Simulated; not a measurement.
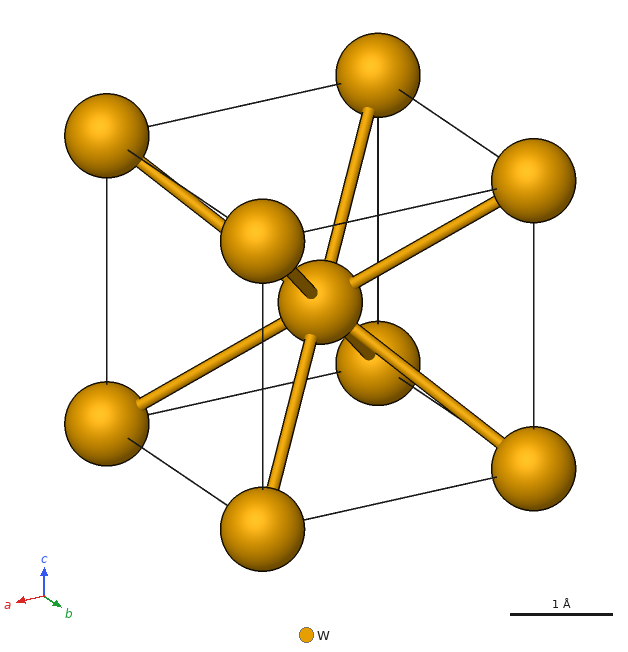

Structure drawing (ball-and-stick), viewed from a general direction. Thin lines show the conventional unit cell, with boundary atoms drawn in all their periodic places.

Notes on the structure:

- The element is tungsten.
- The space group is Im-3m (No. 229); the lattice is body-centred cubic.
- This arrangement goes by the name body-centred cubic (W type).
- The cell holds two atoms.
- Each W is bonded to eight W in a cubic arrangement at about 2.7 Å. Some metal-metal contacts may not be counted.
- The bonds build a three-dimensional framework.

Its origin is a measured structure from the Crystallography Open Database. The cell was then strained or its atoms displaced on purpose. The program was used for an electronic-structure calculation on it.

At this level of theory the cell isn't at rest (compressed, at 43 GPa), so its distances can differ from those at equilibrium, the more so the softer the solid.

Timing: the PBE single point behind this took 2.6 s on one thread of Arm Neoverse V2, with a peak memory of 0.31 GiB. Command: `dft run input.yaml --threads 1 --pin off --max-ram 2560MiB --backend cpu --events-out ev --progress --plain --runs-dir out`. The host was shared, and the program was a development build.
